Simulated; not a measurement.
# Energy of C along a shift of atoms along one path

System: C (P3m1, 8 atoms in the cell).
Method: DFT r2SCAN, scalar-relativistic, plane waves, PAW, no spin polarisation.

The 6 runs differ only in the geometry, by a shift of atoms along one path in a fixed cell. The shift s is measured from run 4: C8 moves along the Cartesian direction (0.00, 0.00, −1.00), and C1, C2, C3, C4 and C7 with it in fixed proportion. The structure derives from an entry of the Crystallography Open Database.

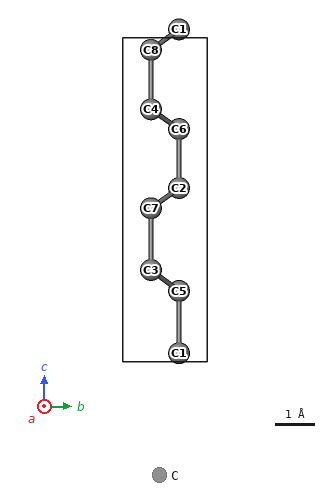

Figure 1. The structure of run 4 (ball-and-stick view of the cell of the calculation, along the a axis; atoms are numbered from 1 in the order of the input). An atom can appear more than once, as a periodic image.

## Input of run 4
```yaml
crystal:
  lattice:
    - [2.5031934983, 0.0, 0.0]
    - [-1.2515967491, 2.1678291601, 0.0]
    - [0.0, 0.0, 8.3377683294]
  atoms:
    - { symbol: C, position: [0.3333333333, 0.6666666667, 0.0263320845] }
    - { symbol: C, position: [0.3333333333, 0.6666666667, 0.5364014423] }
    - { symbol: C, position: [0.6666666667, 0.3333333333, 0.2833112415] }
    - { symbol: C, position: [0.6666666667, 0.3333333333, 0.7794222853] }
    - { symbol: C, position: [0.3333333333, 0.6666666667, 0.2186332366] }
    - { symbol: C, position: [0.3333333333, 0.6666666667, 0.7186332366] }
    - { symbol: C, position: [0.6666666667, 0.3333333333, 0.4740303643] }
    - { symbol: C, position: [0.6666666667, 0.3333333333, 0.9632361089] }
basis:
  ecutwfc: 500
kpoints:
  mp_grid: { grid: [12, 12, 4] }
hamiltonian:
  xc: r2scan
scf:
  occupations: { method: gaussian, width: 0.05 }
output:
  forces: true
  stress: true
  eigenvalues: true
```

Command:
```bash
dft run input.yaml --threads 2 --pin off --max-ram 5120MiB --backend cpu --events-out ev --progress --plain --runs-dir out
```

Lattice vectors (Å) and fractional positions of run 4:
```
   2.503193    0.000000    0.000000
  -1.251597    2.167829    0.000000
   0.000000    0.000000    8.337768
C   0.333333  0.666667  0.026332
C   0.333333  0.666667  0.536401
C   0.666667  0.333333  0.283311
C   0.666667  0.333333  0.779422
C   0.333333  0.666667  0.218633
C   0.333333  0.666667  0.718633
C   0.666667  0.333333  0.474030
C   0.666667  0.333333  0.963236
```

Run 5 differs from it as follows:
```diff
-    - { symbol: C, position: [0.3333333333, 0.6666666667, 0.0263320845] }
-    - { symbol: C, position: [0.3333333333, 0.6666666667, 0.5364014423] }
-    - { symbol: C, position: [0.6666666667, 0.3333333333, 0.2833112415] }
-    - { symbol: C, position: [0.6666666667, 0.3333333333, 0.7794222853] }
+    - { symbol: C, position: [0.3333333333, 0.6666666667, 0.0229756319] }
+    - { symbol: C, position: [0.3333333333, 0.6666666667, 0.5397578949] }
+    - { symbol: C, position: [0.6666666667, 0.3333333333, 0.2846075603] }
+    - { symbol: C, position: [0.6666666667, 0.3333333333, 0.7781259665] }
-    - { symbol: C, position: [0.6666666667, 0.3333333333, 0.4740303643] }
-    - { symbol: C, position: [0.6666666667, 0.3333333333, 0.9632361089] }
+    - { symbol: C, position: [0.6666666667, 0.3333333333, 0.4776284494] }
+    - { symbol: C, position: [0.6666666667, 0.3333333333, 0.9596380238] }
```

## Results, with one run withheld

| run | shift s of C8 (Å) | free energy per atom, from the lowest run given (meV) | pressure (GPa) | gap on the mesh (eV) | force along the path (eV/Å) |
| --- | --- | --- | --- | --- | --- |
| 1 | −0.1650 | 81.70 | 4.41 | 3.56 | 11.255 |
| 2 | −0.0300 | 0.00 | 0.07 | 3.60 | −1.360 |
| 3 | −0.0150 | 3.83 | 0.28 | 3.59 | −2.724 |
| 4 | 0.0000 | 10.22 | 0.62 | 3.59 | −4.097 |
| 5 | 0.0300 | ? | ? | ? | ? |
| 6 | 0.0600 | 61.99 | 3.37 | 3.57 | −9.769 |

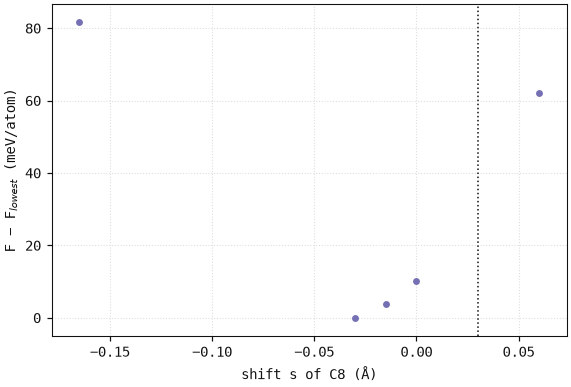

Figure 2. Free energy per atom of the runs given; the dotted line marks run 5.

What should run 5 give?

A cubic polynomial in the coordinate, fitted to the 5 runs given, misses them by at most 0.01 meV per atom. With x = s + 0.0300, it reads F = 0.0060839 + 167.53 x + 5763.9 x² + 299.78 x³ (meV per atom). At run 5 it gives 30.87 meV per atom, and the run itself gives 30.79. The slope of the fit gives a force −dF/ds of −6.899 eV/Å along the path (summed over the atoms that move), and the printed forces give −6.888 eV/Å. The fit has its minimum at s = −0.0445 Å. The gap on the mesh lies between 3.56 eV (run 1) and 3.60 eV (run 2); run 5 has 3.58 eV. These are gaps of this functional on this mesh, which can miss the band edges; they aren't the measured gap.

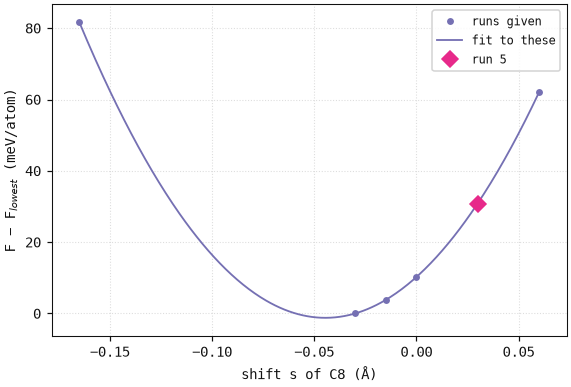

Figure 3. The fit and the withheld run.

## Output, shortened to warnings, some set-up lines, iterations and results (run 5)
```
Basis set: ecut = 500 eV, 1165 PW (Γ), exchange–correlation on 80×80×256 points (64 copies of the dense FFT grid, shifted against one another)
Symmetry: 6 space group operations
k-points: 69 of 576 (time reversal used)
Initial density: superposition of atomic densities (neutral atoms: chi_scale 0, normalization atom), corrected by the library's trained network
[...]
SCF iter   1: F=—  HF=-2011.744909 eV  |F-HF|=—  |Δ(HF+E_count)|=         —  Δρ=1.01e-2  dr2=2.02e-2  dr2_τ=1.55e0  ethr=1.77e-3  ⟨swp⟩=6.0  Hψ=8345  notcnv=0  defer=22
SCF iter   2: F=—  HF=-2011.969872 eV  |F-HF|=—  |Δ(HF+E_count)|=   2.25e-1  Δρ=6.09e-3  dr2=8.77e-3  dr2_τ=3.70e-4  ethr=6.31e-5  ⟨swp⟩=2.2  Hψ=3706  notcnv=0  defer=176
SCF iter   3: F=—  HF=-2011.970173 eV  |F-HF|=—  |Δ(HF+E_count)|=   3.01e-4  Δρ=2.88e-3  dr2=6.61e-3  dr2_τ=2.06e-4  ethr=2.74e-5  ⟨swp⟩=2.4  Hψ=2800  notcnv=0  defer=107
SCF iter   4: F=—  HF=-2011.968943 eV  |F-HF|=—  |Δ(HF+E_count)|=   1.23e-3  Δρ=4.08e-4  dr2=7.30e-5  dr2_τ=1.05e-5  ethr=2.06e-5  ⟨swp⟩=2.1  Hψ=2322  notcnv=0  defer=107
SCF iter   5: F=—  HF=-2011.968925 eV  |F-HF|=—  |Δ(HF+E_count)|=   1.79e-5  Δρ=1.71e-4  dr2=7.19e-6  dr2_τ=1.35e-6  ethr=2.28e-7  ⟨swp⟩=2.0  Hψ=2456  notcnv=0  defer=107
SCF iter   6: F=—  HF=-2011.968926 eV  |F-HF|=—  |Δ(HF+E_count)|=   8.46e-7  Δρ=7.88e-5  dr2=9.08e-7  dr2_τ=1.48e-7  ethr=2.25e-8  ⟨swp⟩=2.1  Hψ=2256  notcnv=0  defer=107
SCF iter   7: F=-2011.968927 eV  HF=-2011.968927 eV  |F-HF|=1.47e-8  |Δ(HF+E_count)|=   5.07e-7  Δρ=1.35e-5  dr2=3.64e-8  dr2_τ=8.47e-9  ethr=3.13e-10  ⟨swp⟩=7.5  Hψ=7695  …
SCF 1 converged in 7 iterations: F = -2011.968927 eV  dr2 = 3.64e-8
SCF converged after 7 iterations
Free energy (F): -2011.968927 eV
Harris-Foulkes:  -2011.968927 eV  (|F-HF|=1.47e-8)
Internal energy: -2011.968927 eV  (E = F + TS)
E sigma→0 (E₀):  -2011.968927 eV
Fermi energy:    15.451141 eV
--- Per-component energies (eV) ---
  E_band       = 121.792671
  E_kinetic    = 738.214718
  E_local      = -499.066490  (includes V_loc(G=0)·N_el)
  E_nonlocal   = 210.620887
  E_hartree    = 113.573438
  E_xc         = -383.844007
  E_vxc        = -530.448564  (∫ρ·V_xc dr)
  E_paw        = -805.859582  (= ΣΔE_a)
  E_vpaw       = -52.674461  (= ΣTr[D̂ρ^β])
  E_aug_tail   = 0.000035  (compensation charges beyond the density's cutoff)
  E_vtau       = 27.999521  (kinetic-family band-sum trace: ∫τ·v_τ [+ j·A + Jᵃ·Aᵃ] dr)
  E_ewald      = -1385.409736
  E_core_change = -0.198190  (= ΣΔE_core)
  E_smearing   = -0.000000  (= −TS)
  E_closure    = -0.000000  (closes the sum)
  Σ components = -2011.968927   (vs F -2011.968927, Δ=0.00e0)
--- Forces (eV/Å), atoms counted from 1 ---
  atom   1  C      0.00000000    -0.00000000     1.34311504
  atom   2  C     -0.00000000    -0.00000000    -1.89501971
  atom   3  C     -0.00000000     0.00000000    -0.65406456
  atom   4  C     -0.00000000     0.00000000     0.56257533
  atom   5  C      0.00000000    -0.00000000     0.20415699
  atom   6  C      0.00000000    -0.00000000     0.26302368
  atom   7  C     -0.00000000     0.00000000    -1.62636680
  atom   8  C      0.00000000     0.00000000     1.80255708
  max |Σ_I F_I| component: 2.29e-5 eV/Å
--- Stress (GPa, compression-positive) ---
        0.094647       0.000000      -0.000000
        0.000000       0.094647      -0.000000
       -0.000000      -0.000000       4.955772
  P = ⅓ Tr σ = 1.7150 GPa (17.150 kbar)
```

Timing: 6 timed runs behind this (r2SCAN single point; inputs of 8 atoms) took 8.6 to 9.2 s of wall time each (median 9 s), on 2 threads of Arm Neoverse V1. The hosts were shared, and the program was a development build.
